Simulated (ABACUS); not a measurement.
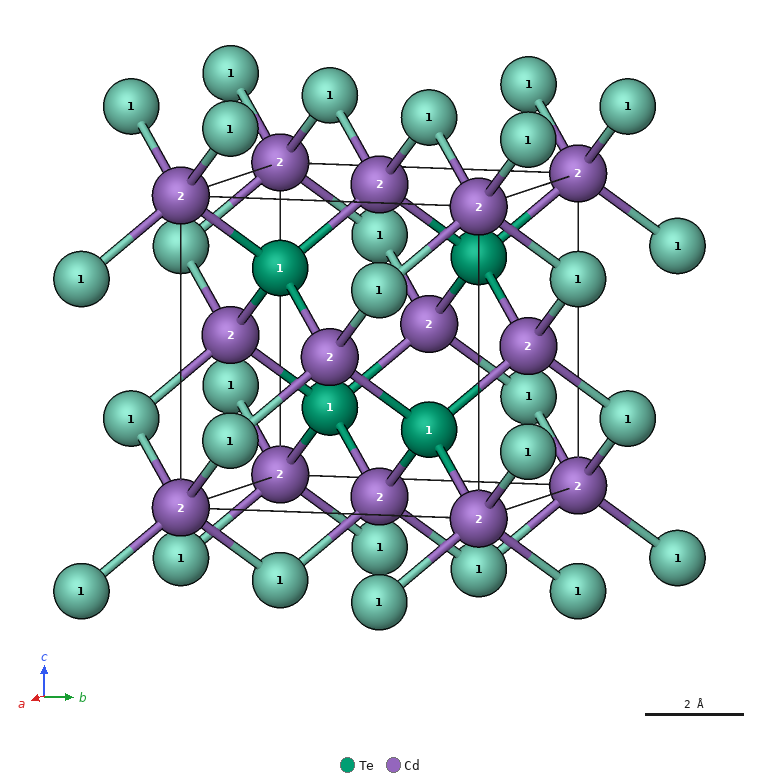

Fig. 1: The input geometry (ball-and-stick view of the cell 4 times as large as that of the calculation, set on its symmetry axes, seen slightly off an axis; neighbours outside the cell are drawn fainter; atoms are numbered from 1 in the order of the input). Near neighbours in the crystal (not all of them lie inside the picture): Te has 4 Cd at 2.78 Å; Cd has 4 Te at 2.78 Å.

# Run report: CdTe, geometry relaxation (part 1 of 2)

System: CdTe (F-43m, 2 atoms in the cell).
Method: Kohn-Sham DFT of a periodic cell, BP86, SG15 ONCV 1.2 PBE, no spin polarisation (ABACUS 3.10.1).

The structure derives from an entry of the Crystallography Open Database.

Input file:
```
INPUT_PARAMETERS
suffix              CdTe
calculation         cell-relax
basis_type          pw
pseudo_dir          ./
symmetry            1
dft_functional      GGA_X_B88+GGA_C_P86
ecutwfc             103
pseudo_rcut         10
nspin               1
nbands              22
ks_solver           dav
smearing_method     fd
smearing_sigma      0.00367493
scf_thr             1e-08
scf_nmax            100
mixing_type         broyden
mixing_beta         0.7
cal_force           1
cal_stress          1
relax_nmax          60
force_thr_ev        0.005
relax_method        cg
out_stru            1
stress_thr          0.2
kpar                4
```

File STRU:
```
ATOMIC_SPECIES
Te 127.6000 Te_ONCV_PBE-1.2.upf
Cd 112.4140 Cd_ONCV_PBE-1.2.upf

LATTICE_CONSTANT
1.8897261246

LATTICE_VECTORS
0.0000000000 3.2050000000 3.2050000000
3.2050000000 0.0000000000 3.2050000000
3.2050000000 3.2050000000 0.0000000000

ATOMIC_POSITIONS
Direct

Te
0.0
1
0.7500000000 0.7500000000 0.7500000000 1 1 1

Cd
0.0
1
0.0000000000 0.0000000000 0.0000000000 1 1 1
```

File KPT:
```
K_POINTS
0
Gamma
6 6 6 0 0 0
```

Launch command:
```bash
OMP_NUM_THREADS=1 mpirun -np 4 abacus > log
```

What the program printed:
```
ABACUS v3.10.1

               Atomic-orbital Based Ab-initio Computation at UStc

 ------------------------------------------------------------------------------------

 READING GENERAL INFORMATION
                           global_out_dir = OUT.CdTe/
                           global_in_card = INPUT
                               pseudo_dir = ./
                              orbital_dir =
                                    DSIZE = 4
                                    GSIZE = 1

 READING UNITCELL INFORMATION
                                    ntype = 2
                  lattice constant (Bohr) = 1.88973
              lattice constant (Angstrom) = 1

 READING ATOM TYPE 1
                               atom label = Te
                      L=0, number of zeta = 1
                      L=1, number of zeta = 1
                      L=2, number of zeta = 1
             number of atom for this type = 1

 READING ATOM TYPE 2
                               atom label = Cd
                      L=0, number of zeta = 1
                      L=1, number of zeta = 1
                      L=2, number of zeta = 1
             number of atom for this type = 1

                        TOTAL ATOM NUMBER = 2
DIRECT COORDINATES
    atom                   x                   y                   z     mag                  vx                  vy                  vz
taud_Te1            0.7500000000        0.7500000000        0.7500000000  0.0000        0.0000000000        0.0000000000        0.0000000000
taud_Cd1            0.0000000000        0.0000000000        0.0000000000  0.0000        0.0000000000        0.0000000000        0.0000000000

                          Volume (Bohr^3) = 444.335
                             Volume (A^3) = 65.8436

 Lattice vectors: (Cartesian coordinate: in unit of a_0)
                   +0              +3.205              +3.205
               +3.205                  +0              +3.205
               +3.205              +3.205                  +0
 Reciprocal vectors: (Cartesian coordinate: in unit of 2 pi/a_0)
            -0.156006           +0.156006           +0.156006
            +0.156006           -0.156006           +0.156006
            +0.156006           +0.156006           -0.156006
 The esolver type has been set to : ksdft_pw

                PAO radial cut off (Bohr) = 10

 Read in pseudopotential file is Te_ONCV_PBE-1.2.upf
                     pseudopotential type = NC
          exchange-correlation functional = PBE
                 nonlocal core correction = 0
                        valence electrons = 16
                                     lmax = 2
                           number of zeta = 0
                     number of projectors = 6
                           L of projector = 0
                           L of projector = 0
                           L of projector = 1
                           L of projector = 1
                           L of projector = 2
                           L of projector = 2
 XC functional updated to : GGA_X_B88+GGA_C_P86
          exchange-correlation functional = GGA_X_B88+GGA_C_P86
                PAO radial cut off (Bohr) = 10

 Read in pseudopotential file is Cd_ONCV_PBE-1.2.upf
                     pseudopotential type = NC
          exchange-correlation functional = PBE
                 nonlocal core correction = 0
                        valence electrons = 20
                                     lmax = 2
                           number of zeta = 0
                     number of projectors = 6
                           L of projector = 0
                           L of projector = 0
                           L of projector = 1
                           L of projector = 1
                           L of projector = 2
                           L of projector = 2
 XC functional updated to : GGA_X_B88+GGA_C_P86
          exchange-correlation functional = GGA_X_B88+GGA_C_P86
     initial pseudo atomic orbital number = 0

 SETUP THE ELECTRONS NUMBER
            electron number of element Te = 16
      total electron number of element Te = 16
            electron number of element Cd = 20
      total electron number of element Cd = 20
            AUTOSET number of electrons:  = 36
                           occupied bands = 18
                                   NBANDS = 22
                                   NLOCAL = 18

%%%%%%%%%%%%%%%%%%%%%%%%%%%%%%%%%%%%%%%%%%%%%%%%%%%%%%%%%%%%%%%%%%%%%%%%%%%%%%%%%%%%%%%%%%%%%%%%%%%%%%%%%%
 Warning: the number of valence electrons in pseudopotential > 6 for Te: [Kr] 4d10 5s2 5p4
 Warning: the number of valence electrons in pseudopotential > 12 for Cd: [Kr] 4d10 5s2
 Pseudopotentials with additional electrons can yield (more) accurate outcomes, but may be less efficient.
 If you're confident that your chosen pseudopotential is appropriate, you can safely ignore this warning.
%%%%%%%%%%%%%%%%%%%%%%%%%%%%%%%%%%%%%%%%%%%%%%%%%%%%%%%%%%%%%%%%%%%%%%%%%%%%%%%%%%%%%%%%%%%%%%%%%%%%%%%%%%

 SETUP THE PLANE WAVE BASIS
 energy cutoff for charge/potential (unit:Ry) = 412
            fft grid for charge/potential = [ 60, 60, 60 ]
                        fft grid division = [ 1, 1, 1 ]
        big fft grid for charge/potential = [ 60, 60, 60 ]
                                     nbxx = 216000
                                     nrxx = 216000

 SETUP PLANE WAVES FOR CHARGE/POTENTIAL
                    number of plane waves = 62847
                         number of sticks = 2077

 PARALLEL PW FOR CHARGE/POTENTIAL
     PROC   COLUMNS(POT)             PW
        1           2077          62847
 --------------- sum -------------------
        1           2077          62847
                            number of |g| = 513
                                  max |g| = 37.2614
                                  min |g| = 0

----------- Double Check Mixing Parameters Begin ------------
mixing_type: broyden
mixing_beta: 0.7
mixing_gg0: 1
mixing_gg0_min: 0.1
mixing_ndim: 8
----------- Double Check Mixing Parameters End ------------

 LATTICE VECTORS: (CARTESIAN COORDINATE: IN UNIT OF A0)
                   +0              +3.205              +3.205
               +3.205                  +0              +3.205
               +3.205              +3.205                  +0
                       right hand lattice = 1
                                   NORM_A = 4.53255
                                   NORM_B = 4.53255
                                   NORM_C = 4.53255
                           ALPHA (DEGREE) = 60
                           BETA  (DEGREE) = 60
                           GAMMA (DEGREE) = 60

 The lattice vectors have been changed (STRU_SIMPLE.cif)

(for optimal symmetric configuration:)
                             BRAVAIS TYPE = 3
                     BRAVAIS LATTICE NAME = 03. Cubic F (face-centered)
                                    ibrav = 3
                                    IBRAV = 3
                                  BRAVAIS = FACE CENTERED CUBIC
                       LATTICE CONSTANT A = 6.41
Original cell was already a primitive cell.
                        ROTATION MATRICES = 48
              PURE POINT GROUP OPERATIONS = 24
                   SPACE GROUP OPERATIONS = 24
                                       C2 = 3
                                       C3 = 8
                                       C4 = 0
                                       C6 = 0
                                       S1 = 6
                                       S3 = 0
                                       S4 = 6
                                       S6 = 0
                              POINT GROUP = T_d
                                       C2 = 3
                                       C3 = 8
                                       C4 = 0
                                       C6 = 0
                                       S1 = 6
                                       S3 = 0
                                       S4 = 6
                                       S6 = 0
               POINT GROUP IN SPACE GROUP = T_d

 SETUP K-POINTS
                                    nspin = 1
                   Input type of k points = Monkhorst-Pack(Gamma)
                                   nkstot = 216
                       right hand lattice = 1
(for reciprocal lattice: )
                             BRAVAIS TYPE = 2
                     BRAVAIS LATTICE NAME = 02. Cubic I (body-centered)
                                    ibrav = 2
                       right hand lattice = 1
(for k-lattice: )
                             BRAVAIS TYPE = 2
                     BRAVAIS LATTICE NAME = 02. Cubic I (body-centered)
                                    ibrav = 2
                       right hand lattice = 1
                        ROTATION MATRICES = 48
                               nkstot_ibz = 16
K-POINTS REDUCTION ACCORDING TO SYMMETRY
     IBZ    DIRECT_X    DIRECT_Y    DIRECT_Z  WEIGHT  ibz2bz
       1  0.00000000  0.00000000  0.00000000  0.0046       0
       2  0.16666667  0.16666667  0.16666667  0.0370       1
       3  0.33333333  0.33333333  0.33333333  0.0370       2
       4  0.50000000  0.50000000  0.50000000  0.0185       3
       5  0.16666667  0.16666667  0.00000000  0.0278       7
       6  0.33333333  0.33333333  0.16666667  0.1111       8
       7  0.50000000  0.50000000  0.33333333  0.1111       9
       8  0.50000000  0.33333333  0.33333333  0.1111      10
       9  0.33333333  0.16666667  0.16666667  0.0556      11
      10  0.33333333  0.33333333  0.00000000  0.0278      14
      11  0.50000000  0.50000000  0.16666667  0.1111      15
      12 -0.33333333  0.33333333  0.33333333  0.0556      16
      13  0.50000000  0.50000000  0.00000000  0.0139      21
      14  0.50000000  0.33333333  0.16666667  0.1111      51
      15  0.50000000  0.33333333 -0.33333333  0.1111      52
      16  0.50000000  0.33333333 -0.16666667  0.0556      58

                               nkstot now = 16
[... K-POINTS DIRECT COORDINATES: 16 rows ...]

           k-point number in this process = 4
       minimum distributed K point number = 4
[... stars of the k points ...]

[... K-POINTS CARTESIAN COORDINATES: 4 rows ...]

[... K-POINTS DIRECT COORDINATES: 4 rows ...]

 SETUP PLANE WAVES FOR WAVE FUNCTIONS
     energy cutoff for wavefunc (unit:Ry) = 103
              fft grid for wave functions = [ 60, 60, 60 ]
                    number of plane waves = 8873
                         number of sticks = 571

 PARALLEL PW FOR WAVE FUNCTIONS
     PROC   COLUMNS(POT)             PW
        1            571           8873
 --------------- sum -------------------
        1            571           8873

 SETUP NONLOCAL PSEUDOPOTENTIALS IN PLANE WAVE BASIS
 Te non-local projectors:
 projector 1 L=0
 projector 2 L=0
 projector 3 L=1
 projector 4 L=1
 projector 5 L=2
 projector 6 L=2
 Cd non-local projectors:
 projector 1 L=0
 projector 2 L=0
 projector 3 L=1
 projector 4 L=1
 projector 5 L=2
 projector 6 L=2
      TOTAL NUMBER OF NONLOCAL PROJECTORS = 36

 Init Non-Local PseudoPotential table :
 Init Non-Local-Pseudopotential done.

                                     npwx = 7873

 -------------------------------------------
 STEP OF RELAXATION : 1
 -------------------------------------------
                                 init_chg = atomic

 PW ALGORITHM --------------- ION=   1  ELEC=   1--------------------------------

 Notice: Threshold on eigenvalues was too large.
 hsover_error=0.36 > DRHO=0.0640475
 Origin diag ethr = 0.01
 New diag ethr = 0.00017791

 Density error is 0.0603966343036
                          Error Threshold = 0.000177909592797
----------------------------------------------------------
     Energy           Rydberg                 eV
----------------------------------------------------------
 E_KohnSham     -485.9673558636      -6611.9250817383
 E_Harris       -488.3861720640      -6644.8347644789
 E_Fermi        0.6849335270         9.3189987185
----------------------------------------------------------

 PW ALGORITHM --------------- ION=   1  ELEC=   2--------------------------------

 Density error is 0.0062309292755
                          Error Threshold = 0.000167768428621
----------------------------------------------------------
     Energy           Rydberg                 eV
----------------------------------------------------------
 E_KohnSham     -485.9834229130      -6612.1436851609
 E_Harris       -485.2183128492      -6601.7338286952
 E_Fermi        0.6891223271         9.3759902676
----------------------------------------------------------

 PW ALGORITHM --------------- ION=   1  ELEC=   3--------------------------------

 Density error is 0.000282610708037
                          Error Threshold = 1.73081368764e-05
----------------------------------------------------------
     Energy           Rydberg                 eV
----------------------------------------------------------
 E_KohnSham     -485.9847931287      -6612.1623279014
 E_Harris       -486.0290101631      -6612.7639315177
 E_Fermi        0.6889375280         9.3734759464
----------------------------------------------------------

 PW ALGORITHM --------------- ION=   1  ELEC=   4--------------------------------

 Density error is 8.64706049055e-06
                          Error Threshold = 7.85029744547e-07
----------------------------------------------------------
     Energy           Rydberg                 eV
----------------------------------------------------------
 E_KohnSham     -485.9848373510      -6612.1629295768
 E_Harris       -485.9827836364      -6612.1349873563
 E_Fermi        0.6895957481         9.3824314904
----------------------------------------------------------

 PW ALGORITHM --------------- ION=   1  ELEC=   5--------------------------------

 Density error is 7.76341542685e-07
                          Error Threshold = 2.40196124738e-08
----------------------------------------------------------
     Energy           Rydberg                 eV
----------------------------------------------------------
 E_KohnSham     -485.9848388472      -6612.1629499336
 E_Harris       -485.9738023915      -6612.0127912506
 E_Fermi        0.6897394191         9.3843862351
----------------------------------------------------------
```
